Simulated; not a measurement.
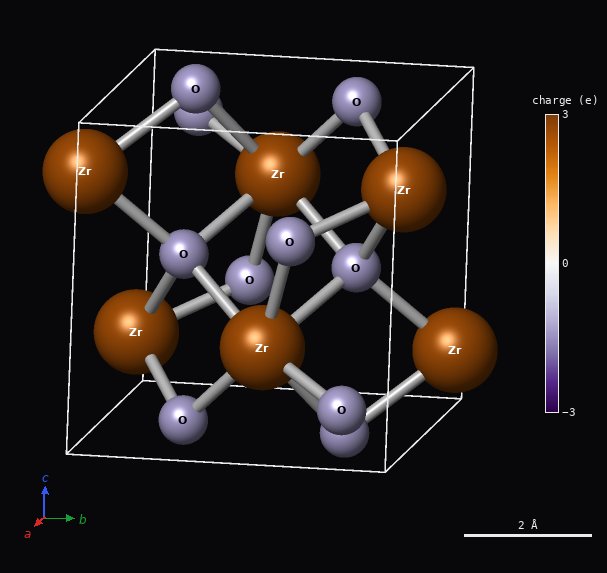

View slightly off an axis, drawn as a ball-and-stick model. One simulation cell is outlined, and atoms on its boundary appear in each equivalent place. The atoms of this ZrO$_{2}$ cell are coloured by their Bader charge.

Theory: DFT, PAW plane waves, r2SCAN. Numerical settings: a basis cut at 500 eV, a 5×5×5 sampling of the Brillouin zone, Gaussian smearing of 0.086 eV, no spin polarisation.

### What do the colours say about charge transfer?

Most positive: Zr; most negative: O. Charges: about Zr +2.7 e; O -1.4 to -1.3 e.

The picture shows a measured structure from the Crystallography Open Database, scaled to 98.5 % of the listed volume; the geometry isn't optimised. The program was used for an electronic-structure calculation on it.

At this level of theory the cell isn't at rest (compressed, at 7 GPa), so its distances can differ from those at equilibrium, the more so the softer the solid.

Timing: the run behind this (12 atoms in its input) took 3.9 min (wall time) on one thread (processor not recorded). The program was a development build.
